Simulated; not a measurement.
**SnO: geometry relaxation (part 1 of 2)**

The run: geometry relaxation of SnO (Pmn2₁, 4 atoms in the cell). Method and program: DFT, PBE-D3(BJ), plane waves, PAW, no spin polarisation.

The structure derives from a Materials Project entry. Figures and captions count atoms from 1; the log counts them from 0 in places.

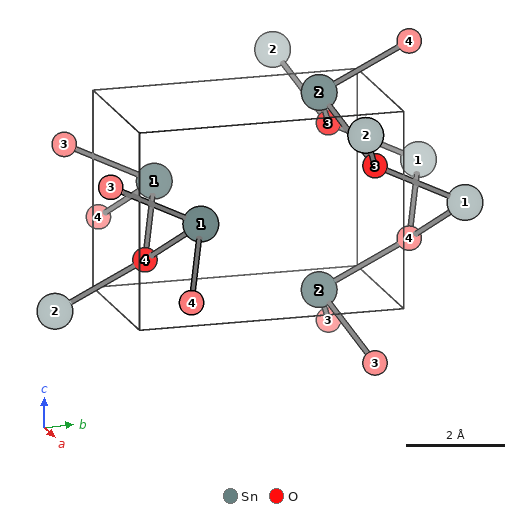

Fig. 1: The input geometry (ball-and-stick view of the cell of the calculation, seen slightly off an axis; neighbours outside the cell are drawn fainter; atoms are numbered from 1 in the order of the input). Near neighbours in the crystal (not all of them lie inside the picture): Sn has 3 O at 2.15 to 2.16 Å; O has 3 Sn at 2.15 to 2.16 Å.

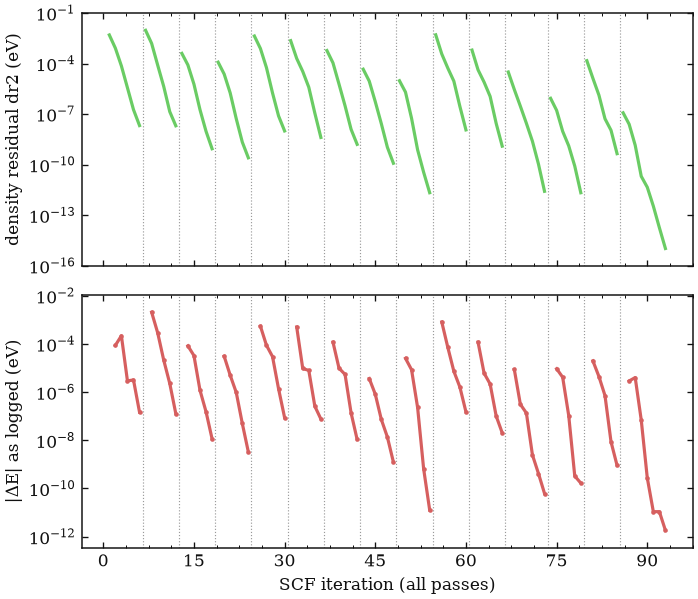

Fig. 2: Convergence of the self-consistent field: density residual dr2 and size of the energy change against the SCF iteration. The dotted lines part the SCF passes of the relaxation: geometry steps, rejected trials and re-solves on a re-selected basis. The 15 passes take 6 to 8 iterations each, 93 in all.

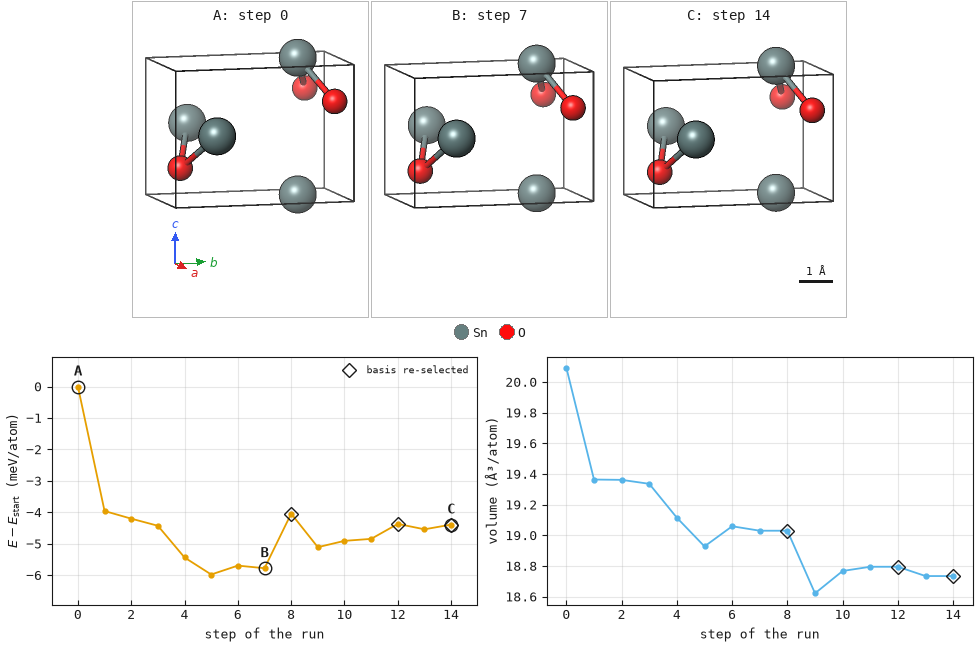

Fig. 3: Frames of the relaxation (ball-and-stick view of the cell of the calculation, seen slightly off an axis) above the curves, on which the letters mark them (the first geometry is step 0 here and step 1 in the log).

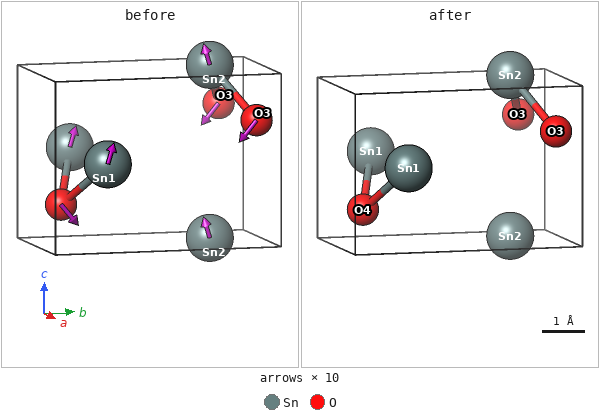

Fig. 4: Before (left) and after (right) the relaxation, at one scale (ball-and-stick view of the cell of the calculation, seen slightly off an axis). The pink arrows give the displacements (without the part carried along by the change of the cell), magnified 10 times. The largest moves relative to the cell, 0.070 Å, are those of O3 and O4. By element the largest moves are O 0.070 Å, Sn 0.056 Å. Cell: a 3.355 → 3.346 Å (−0.3 %), b 5.674 → 5.711 Å (+0.7 %), c 4.222 → 3.922 Å (−7.1 %). Volume −6.8 %. Among the angles that change: Sn1–O4–Sn2 121.9° → 119.3°, O3–Sn1–O4 86.9° → 84.6°. The space group stays Pmn2_1 (No. 31). The energy falls by 4.5 meV per atom in 11 geometry steps. Largest force component: 0.11 eV/Å at the start, 0.0044 eV/Å at the end. Pressure: −1.31 GPa at the start and 0.00 GPa at the end. The basis was re-selected twice at an unchanged geometry, which shifts the energy a little without any move. The energy change given includes the shifts at the re-selections in mid-walk, which come without any move. A last SCF at the same geometry on a re-selected plane-wave basis shifts the energy by +0.1 meV per atom. (Atoms are counted from 1 in the order of the input.)

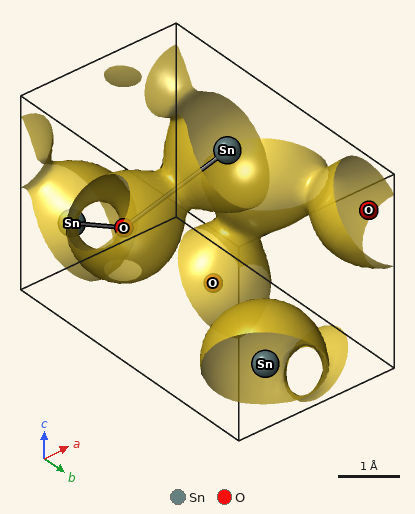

Fig. 5: Isosurface of the valence pseudo-density at 0.4 e/Å³ (yellow), seen at an oblique angle. Sticks mark near contacts. The outline is the cell set on symmetry axes. At this value the density is joined into sheets; it holds about 80 % of the electrons treated as valence (semicore included). On the grid the lowest density along these lines, outside the cores, is 0.55 e/Å³ (Sn–O, 2.15 Å). The plotted fields are those of the smooth pseudo-waves, so they aren't physical inside the PAW spheres.

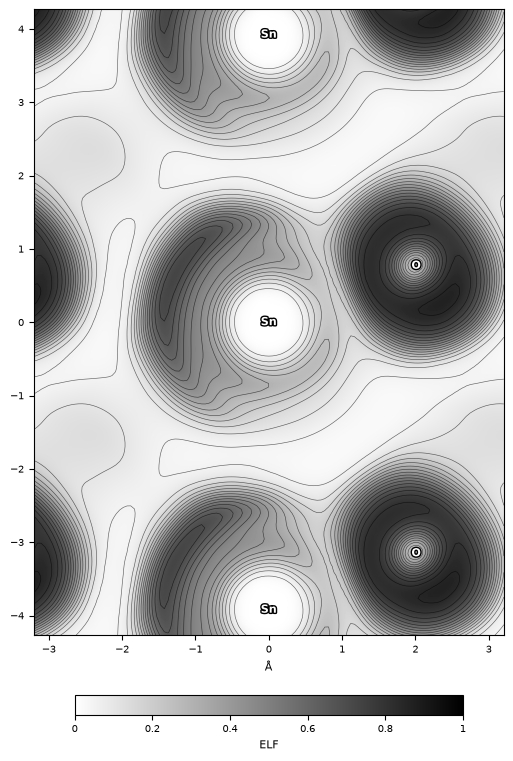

Fig. 6: ELF on the (100) plane of the conventional cell. The section cuts through Sn and O sites. Sn–O (2.15 Å): the ELF is about 0.25 at the midpoint.

These pictures come from the run below.

The input:
```yaml
crystal:
  lattice:
    - [3.355005, 0.0, 0.0]
    - [0.0, 5.674104, 0.0]
    - [0.0, 0.0, 4.22197]
  atoms:
    - { symbol: Sn, position: [0.0, 0.231909, 0.513144] }
    - { symbol: Sn, position: [0.5, 0.768091, 0.013144] }
    - { symbol: O, position: [0.0, 0.89125, 0.736857] }
    - { symbol: O, position: [0.5, 0.10875, 0.236857] }
kpoints:
  mp_grid: { grid: [8, 4, 6] }
hamiltonian:
  xc: pbe
  dispersion: d3bj
scf:
  occupations: { method: fermi_dirac, width: 0.02 }
relax:
  f_tol: 0.005
  cell: {}
output:
  write_density: true
  write_potential: true
  elf: true
  volumetric_format: npy
```

Launch command:
```bash
dft run input.yaml --threads 2 --pin off --max-ram 2211MiB --backend cpu --events-out ev --progress --plain --runs-dir out
```

Log:
```
Engine: dft, aarch64-unknown-linux-gnu
Pseudopotentials: kind: paw
Pseudopotential: Sn, paw, valence charge 14, recommended cutoff 420 eV (normal), Sn.paw
Pseudopotential: O, paw, valence charge 6, recommended cutoff 420 eV (normal), O.paw
Functional definition: PBE
  parameter kappa = 0.804
  parameter beta = 0.06672455060314922
  exchange = pbe_x(kappa = kappa, mu = beta*pi^2/3)
  correlation = pbe_c(beta = beta)
Crystal: 4 atoms, lattice volume = 80.372 Å³
Basis set: ecut = 420 eV, 1551 PW (Γ), exchange–correlation on 48×80×60 points (8 copies of the dense FFT grid, shifted against one another)
Bands: 24, of which v1, the nominal top of the filled ones, is band 20 counted from 1 (19 counted from 0)
Symmetry: 4 space group operations
Space group: Pmn21 (ITA 31), of the structure as read, at distance tolerance 4.3e-5 Å
k-points: 60 of 192 (time reversal used)
Non-local potential: Sn, projectors of the file, l = 0: 2, l = 1: 2, l = 2: 2, l = 3: 2
Non-local potential: O, projectors of the file, l = 0: 2, l = 1: 2, l = 2: 1
PAW form: soft (Blöchl's): semilocal exchange-correlation on the pseudo side does not see the compensation charge
PAW one-centre angular grid: Sn, 590 points (default); XC on 64 Gauss nodes
PAW one-centre angular grid: O, 110 points (default); XC on 64 Gauss nodes
Initial density: superposition of atomic densities (neutral atoms: chi_scale 0, normalization atom), corrected by the library's trained network
Initial wavefunctions: pseudopotential atomic-orbital guess
Functional: x = pbe(κ = 0.804, μ = 0.2195149727645171), c = pbe(β = 0.06672455060314922)
SCF iter   1: F=—  HF=-13183.953349 eV  |F-HF|=—  |Δ(HF+E_count)|=         —  Δρ=2.09e-3  dr2=4.95e-3  ethr=1.77e-3  ⟨swp⟩=6.5  Hψ=6883  notcnv=0
preconditioner: auto → Resta (q_TF=auto, 2.429 Å⁻¹)  ε∞=3.2  [insulator: Δε(μ)=1.405 eV  Ē_g=17.660 eV  σ=0.020 eV  W_gap=1.00  n_scr=20 (ndim 8)  ℏωp=26.2 eV  f_vac=0.008  D(μ)=0.00/eV (n_scr^D=0)  ε∞_Penn≈3.2]
SCF iter   2: F=—  HF=-13183.953261 eV  |F-HF|=—  |Δ(HF+E_count)|=   8.72e-5  Δρ=9.64e-4  dr2=8.18e-4  ethr=1.24e-5  ⟨swp⟩=2.1  Hψ=2832  notcnv=0
SCF iter   3: F=—  HF=-13183.953481 eV  |F-HF|=—  |Δ(HF+E_count)|=   2.19e-4  Δρ=2.56e-4  dr2=7.17e-5  ethr=2.05e-6  ⟨swp⟩=2.3  Hψ=2128  notcnv=0
SCF iter   4: F=—  HF=-13183.953478 eV  |F-HF|=—  |Δ(HF+E_count)|=   2.93e-6  Δρ=6.62e-5  dr2=3.64e-6  ethr=1.79e-7  ⟨swp⟩=2.4  Hψ=2181  notcnv=0
SCF iter   5: F=—  HF=-13183.953481 eV  |F-HF|=—  |Δ(HF+E_count)|=   3.21e-6  Δρ=1.48e-5  dr2=1.83e-7  ethr=9.09e-9  ⟨swp⟩=2.5  Hψ=2333  notcnv=0
SCF iter   6: F=-13183.953481 eV  HF=-13183.953481 eV  |F-HF|=1.31e-8  |Δ(HF+E_count)|=   1.47e-7  Δρ=5.48e-6  dr2=2.08e-8  ethr=2.50e-10  ⟨swp⟩=9.2  Hψ=10243  notcnv=0
SCF 1 converged in 6 iterations: F = -13183.953481 eV  dr2 = 2.08e-8
  greatest PAW one-centre occupation: 0.993 electrons in one spin orbital (limit 2), on the Sn atom at site 1 (counted from 0), in its partial waves of l = 2
relax step   1: F+E_penalty+E_count = -13183.95348094 eV  Δ(F+E_penalty+E_count) = +0.000e0 eV  max|allowed force component| = 1.058e-1 eV/Å  Δτ_max = 0.0000 Å  P = -1.312 GPa  Ω = 80.372 Å³  (6 SCF iters, dr2 threshold 1.00e-7 eV, accepted)
Crystal: 4 atoms, lattice volume = 77.456 Å³
Basis set: ecut = 420 eV, 1505 PW (Γ), exchange–correlation on 48×80×60 points (8 copies of the dense FFT grid, shifted against one another)
Initial density: handed on by an earlier stage of this run
Initial wavefunctions: those handed on with the density
iter 1 solved again at ethr=2.28e-5 eV; its pass at ethr=3.10e-3 eV (dr2=9.11e-3 eV) is discarded
SCF iter   1: F=—  HF=-13183.971716 eV  |F-HF|=—  |Δ(HF+E_count)|=         —  Δρ=2.63e-3  dr2=9.33e-3  ethr=2.28e-5  ⟨swp⟩=1.9  Hψ=8605  notcnv=0
preconditioner: auto → Resta (q_TF=auto, 2.444 Å⁻¹)  ε∞=3.3  [insulator: Δε(μ)=1.299 eV  Ē_g=17.729 eV  σ=0.020 eV  W_gap=1.00  n_scr=20 (ndim 8)  ℏωp=26.7 eV  f_vac=0.000  D(μ)=0.00/eV (n_scr^D=0)  ε∞_Penn≈3.3]
SCF iter   2: F=—  HF=-13183.969627 eV  |F-HF|=—  |Δ(HF+E_count)|=   2.09e-3  Δρ=1.16e-3  dr2=1.56e-3  ethr=2.28e-5  ⟨swp⟩=3.1  Hψ=2880  notcnv=0
SCF iter   3: F=—  HF=-13183.969335 eV  |F-HF|=—  |Δ(HF+E_count)|=   2.92e-4  Δρ=2.65e-4  dr2=8.06e-5  ethr=3.89e-6  ⟨swp⟩=3.0  Hψ=2880  notcnv=0
SCF iter   4: F=—  HF=-13183.969314 eV  |F-HF|=—  |Δ(HF+E_count)|=   2.14e-5  Δρ=7.03e-5  dr2=4.37e-6  ethr=2.02e-7  ⟨swp⟩=2.1  Hψ=2011  notcnv=0
iter 5 did not close the SCF: its close was put off for the readings that it lacked (scf_convergence_deferred on its scf_iter line)
SCF iter   5: F=-13183.969316 eV  HF=-13183.969316 eV  |F-HF|=7.97e-8  |Δ(HF+E_count)|=   2.29e-6  Δρ=1.44e-5  dr2=1.39e-7  ethr=1.09e-8  ⟨swp⟩=2.5  Hψ=2502  notcnv=0
SCF iter   6: F=-13183.969316 eV  HF=-13183.969316 eV  |F-HF|=7.73e-9  |Δ(HF+E_count)|=   1.28e-7  Δρ=5.71e-6  dr2=2.02e-8  ethr=3.47e-10  ⟨swp⟩=7.2  Hψ=9360  notcnv=0
SCF 2 converged in 6 iterations: F = -13183.969316 eV  dr2 = 2.02e-8
[... from here on the iterations of each SCF are left out, up to the last one ...]
relax step   2: F+E_penalty+E_count = -13183.96931600 eV  Δ(F+E_penalty+E_count) = -1.584e-2 eV  max|allowed force component| = 4.981e-2 eV/Å  Δτ_max = 0.0260 Å  P = -0.066 GPa  Ω = 77.456 Å³  energy of the carried Pulay correction = +7.171e-3 eV  (6 SCF iters, dr2 threshold 4.00e-7 eV, accepted)
Crystal: 4 atoms, lattice volume = 77.448 Å³
preconditioner: auto → Resta (q_TF=auto, 2.444 Å⁻¹)  ε∞=3.3  [insulator: Δε(μ)=1.322 eV  Ē_g=17.768 eV  σ=0.020 eV  W_gap=1.00  n_scr=20 (ndim 8)  ℏωp=26.7 eV  f_vac=0.001  D(μ)=0.00/eV (n_scr^D=0)  ε∞_Penn≈3.3]
SCF 3 converged in 6 iterations: F = -13183.970287 eV  dr2 = 8.77e-10
relax step   3: F+E_penalty+E_count = -13183.97028719 eV  Δ(F+E_penalty+E_count) = -9.712e-4 eV  max|allowed force component| = 4.444e-2 eV/Å  Δτ_max = 0.0078 Å  P = +0.193 GPa  Ω = 77.448 Å³  energy of the carried Pulay correction = +7.193e-3 eV  (6 SCF iters, dr2 threshold 2.02e-7 eV, accepted)
Crystal: 4 atoms, lattice volume = 77.345 Å³
Basis set: ecut = 420 eV, 1509 PW (Γ), exchange–correlation on 48×80×60 points (8 copies of the dense FFT grid, shifted against one another)
preconditioner: auto → Resta (q_TF=auto, 2.444 Å⁻¹)  ε∞=3.3  [insulator: Δε(μ)=1.323 eV  Ē_g=17.761 eV  σ=0.020 eV  W_gap=1.00  n_scr=20 (ndim 8)  ℏωp=26.7 eV  f_vac=0.000  D(μ)=0.00/eV (n_scr^D=0)  ε∞_Penn≈3.3]
SCF 4 converged in 6 iterations: F = -13183.971192 eV  dr2 = 2.54e-10
relax step   4: F+E_penalty+E_count = -13183.97119167 eV  Δ(F+E_penalty+E_count) = -9.045e-4 eV  max|allowed force component| = 4.327e-2 eV/Å  Δτ_max = 0.0037 Å  P = +0.168 GPa  Ω = 77.345 Å³  energy of the carried Pulay correction = +7.451e-3 eV  (6 SCF iters, dr2 threshold 2.59e-7 eV, accepted)
Crystal: 4 atoms, lattice volume = 76.460 Å³
preconditioner: auto → Resta (q_TF=auto, 2.449 Å⁻¹)  ε∞=3.3  [insulator: Δε(μ)=1.324 eV  Ē_g=17.757 eV  σ=0.020 eV  W_gap=1.00  n_scr=20 (ndim 8)  ℏωp=26.9 eV  f_vac=0.000  D(μ)=0.00/eV (n_scr^D=0)  ε∞_Penn≈3.3]
SCF 5 converged in 6 iterations: F = -13183.975228 eV  dr2 = 9.98e-9
relax step   5: F+E_penalty+E_count = -13183.97522789 eV  Δ(F+E_penalty+E_count) = -4.036e-3 eV  max|allowed force component| = 3.575e-2 eV/Å  Δτ_max = 0.0247 Å  P = +0.054 GPa  Ω = 76.460 Å³  energy of the carried Pulay correction = +9.683e-3 eV  (6 SCF iters, dr2 threshold 1.99e-7 eV, accepted)
Crystal: 4 atoms, lattice volume = 75.711 Å³
Basis set: ecut = 420 eV, 1485 PW (Γ), exchange–correlation on 48×80×60 points (8 copies of the dense FFT grid, shifted against one another)
preconditioner: auto → none  [insulator: Δε(μ)=1.320 eV  Ē_g=17.766 eV  σ=0.020 eV  W_gap=1.00  n_scr=16 (ndim 8)  ℏωp=27.0 eV  f_vac=0.000  D(μ)=0.00/eV (n_scr^D=0)  ε∞_Penn≈3.3]
SCF 6 converged in 6 iterations: F = -13183.977394 eV  dr2 = 4.10e-9
relax step   6: F+E_penalty+E_count = -13183.97739373 eV  Δ(F+E_penalty+E_count) = -2.166e-3 eV  max|allowed force component| = 1.483e-2 eV/Å  Δτ_max = 0.0213 Å  P = +0.133 GPa  Ω = 75.711 Å³  energy of the carried Pulay correction = +1.159e-2 eV  (6 SCF iters, dr2 threshold 7.99e-8 eV, accepted)
Crystal: 4 atoms, lattice volume = 76.237 Å³
Basis set: ecut = 420 eV, 1493 PW (Γ), exchange–correlation on 48×80×60 points (8 copies of the dense FFT grid, shifted against one another)
preconditioner: auto → Resta (q_TF=auto, 2.450 Å⁻¹)  ε∞=3.3  [insulator: Δε(μ)=1.335 eV  Ē_g=17.755 eV  σ=0.020 eV  W_gap=1.00  n_scr=20 (ndim 8)  ℏωp=26.9 eV  f_vac=0.000  D(μ)=0.00/eV (n_scr^D=0)  ε∞_Penn≈3.3]
SCF 7 converged in 6 iterations: F = -13183.976261 eV  dr2 = 1.60e-9
relax step   7: F+E_penalty+E_count = -13183.97626141 eV  Δ(F+E_penalty+E_count) = +1.132e-3 eV  max|allowed force component| = 1.794e-2 eV/Å  Δτ_max = 0.0109 Å  P = -0.087 GPa  Ω = 76.237 Å³  energy of the carried Pulay correction = +1.025e-2 eV  (6 SCF iters, dr2 threshold 8.95e-8 eV, accepted)
Crystal: 4 atoms, lattice volume = 76.121 Å³
preconditioner: auto → Resta (q_TF=auto, 2.451 Å⁻¹)  ε∞=3.3  [insulator: Δε(μ)=1.334 eV  Ē_g=17.759 eV  σ=0.020 eV  W_gap=1.00  n_scr=20 (ndim 8)  ℏωp=26.9 eV  f_vac=0.000  D(μ)=0.00/eV (n_scr^D=0)  ε∞_Penn≈3.3]
SCF 8 converged in 6 iterations: F = -13183.976594 eV  dr2 = 1.21e-10
relax step   8: F+E_penalty+E_count = -13183.97659435 eV  Δ(F+E_penalty+E_count) = -3.329e-4 eV  max|allowed force component| = 1.386e-3 eV/Å  Δτ_max = 0.0029 Å  P = -0.000 GPa  Ω = 76.121 Å³  energy of the carried Pulay correction = +1.054e-2 eV  (6 SCF iters, dr2 threshold 2.57e-8 eV, accepted)
Basis set: ecut = 420 eV, 1485 PW (Γ), exchange–correlation on 48×80×54 points (8 copies of the dense FFT grid, shifted against one another)
Initial wavefunctions: pseudopotential atomic-orbital guess (no wavefunctions were taken with the density)
SCF 9 converged in 6 iterations: F = -13183.969649 eV  dr2 = 2.16e-12
relax step   9: F+E_penalty+E_count = -13183.96964889 eV  Δ(F+E_penalty+E_count) = +6.945e-3 eV  max|allowed force component| = 1.642e-3 eV/Å  Δτ_max = 0.0000 Å  P = -0.151 GPa  Ω = 76.121 Å³  stress off target by 2.51e-1 GPa  SCF on the basis re-selected at this cell (its energy is not comparable with the rows above)  (6 SCF iters)
basis re-selected at this cell: Δ(F+E_penalty+E_count) = +6.945e-3 eV, ΔP = -0.151 GPa vs the last step (what re-selecting the basis moved, of the pressure what is left beyond the Pulay correction that the steps carried, after the strain that the cell walked since its last selection, with what the two solves' SCF thresholds leave and, on support functions, any second-order correction that the steps lacked; it is no measure of the basis error at this ecutwfc). The dense FFT grid was sized anew with the basis: this SCF ran on 24×40×27 points, the steps before it on 24×40×30, so part of this shift can come from that change (see relax.cell in the input reference). This SCF's stress stands 2.51e-1 GPa from its target on what of the cell is left free (relax.cell.stress_tol is 5.00e-2 GPa) and its largest allowed force component is 1.64e-3 eV/Å (relax.f_tol is 5.00e-3 eV/Å): not within both, so this SCF does not close the relaxation
Crystal: 4 atoms, lattice volume = 74.488 Å³
Basis set: ecut = 420 eV, 1465 PW (Γ), exchange–correlation on 48×80×54 points (8 copies of the dense FFT grid, shifted against one another)
preconditioner: auto → none  [insulator: Δε(μ)=1.290 eV  Ē_g=17.777 eV  σ=0.020 eV  W_gap=1.00  n_scr=16 (ndim 8)  ℏωp=27.2 eV  f_vac=0.000  D(μ)=0.00/eV (n_scr^D=0)  ε∞_Penn≈3.3]
SCF 10 converged in 6 iterations: F = -13183.973917 eV  dr2 = 1.15e-8
```

Timing: the PBE-D3(BJ) relaxation behind this (4 atoms in its input) took 68 s on 2 threads of Arm Neoverse V2, with a peak memory of 0.44 GiB. The host was shared, so the time is rough. The program was a development build.
